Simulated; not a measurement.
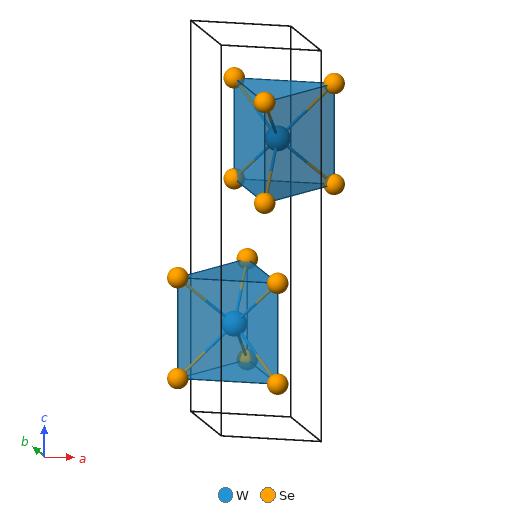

System: WSe₂, space group P6_3/mmc (No. 194). The picture shows the conventional cell.

Structure:
```
CELL_PARAMETERS angstrom
3.29000 0.00000 0.00000
-1.64500 2.84920 0.00000
0.00000 0.00000 12.97000
ATOMIC_POSITIONS crystal
W 0.33333 0.66667 0.25000
W 0.66667 0.33333 0.75000
Se 0.33333 0.66667 0.62100
Se 0.66667 0.33333 0.12100
Se 0.33333 0.66667 0.87900
Se 0.66667 0.33333 0.37900
```

How it was computed, with an electronic-structure code: periodic Kohn-Sham DFT of a crystal at fixed atoms, scaled to the stated factor times the given cell; pressure positive in compression, energy less spherical unpolarised free atoms. Level: PBE.

- method: all-electron LAPW
- relativity: scalar
- k mesh: 11×11×3
- occupations: Fermi–Dirac
- smearing width: 0.08 eV
- basis error target: 0.5 (meV/atom)
- nucleus: Gaussian

V(given) is 20.26 Å³/atom.

Predict the energy less free atoms and pressure against V/V(given). The V/V(given) takes the values 0.94, 0.98, 1.01, 1.04.

The energy less free atoms falls from −6.6149 eV/atom at V/V(given) 0.94 to −6.6858 eV/atom at 1.04. The pressure falls from 14.1 GPa at V/V(given) 0.94 to −1.6 GPa at 1.04, and changes sign near 1.03.

```tsv
V/V(given)	energy less free atoms (eV/atom)	pressure (GPa)
0.94	-6.6149	14.1
0.98	-6.6673	6.9
1.01	-6.6845	2.3
1.04	-6.6858	-1.6
```

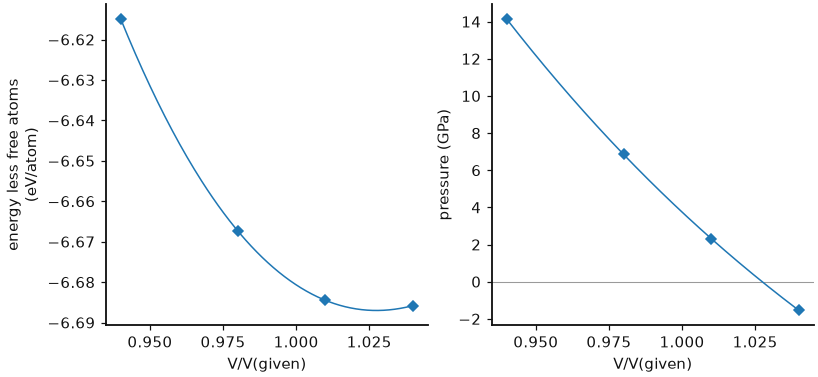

Caveats: no spin-orbit coupling on heavy atoms; the atomic fractions, and in a volume scan the shape, are frozen while scaling, which makes layered, chain and framework solids too stiff.

Timing: 4 timed runs behind this (inputs of 6 atoms) needed 83 to 89 s of wall time each, on 2 threads of Intel Xeon Platinum 8488C (Sapphire Rapids). Launch command: `dft run input.yaml --threads 2 --pin off --max-ram 6144MiB --backend cpu --events-out ev --progress --plain --runs-dir out`. The hosts were shared with other jobs. The program was a development build.
